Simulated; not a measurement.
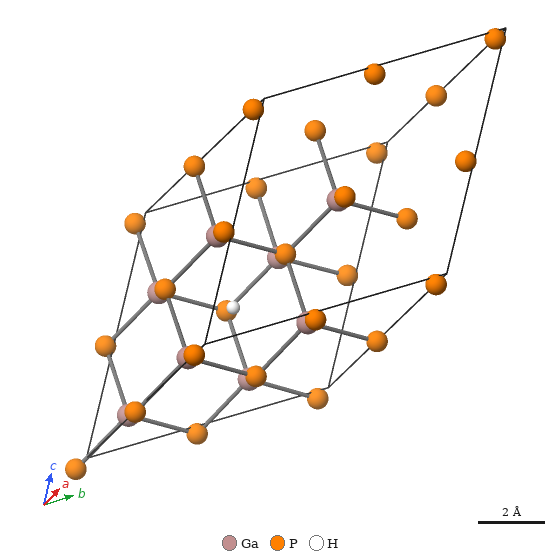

This ball-and-stick model is shown from a general direction. The parallelepiped is the supercell. The host is GaP, in a cell of 16 sites, and the cell carries a charge of -1.

### Which defect is modelled here, and what are its neighbours?

An interstitial hydrogen atom. It has no bonds drawn to it.

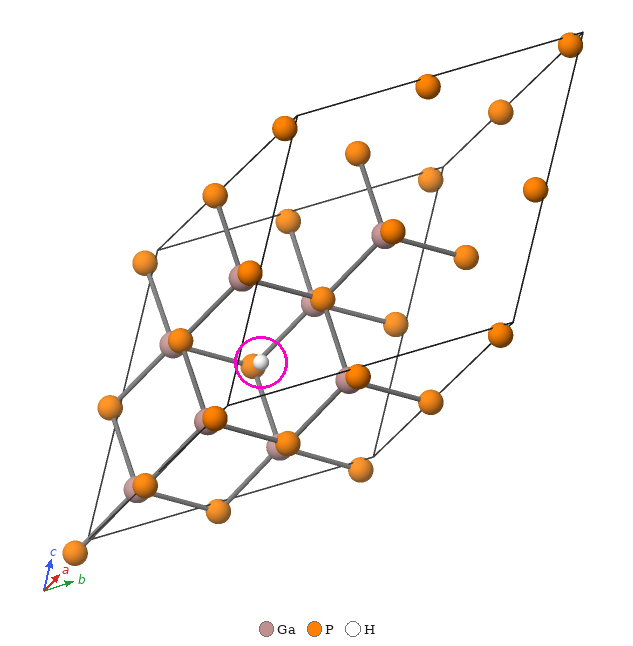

The same cell with a ring at the defect's site.

The atoms were relaxed in the host's cell with DFT PBE, scalar-relativistic, plane waves, PAW.

Cost: the PBE relaxation behind this (17 atoms in its input) needed 6.6 s on 4 threads of Arm Neoverse V1, with a peak memory of 0.77 GiB. The machine was shared, and the program was a development build.
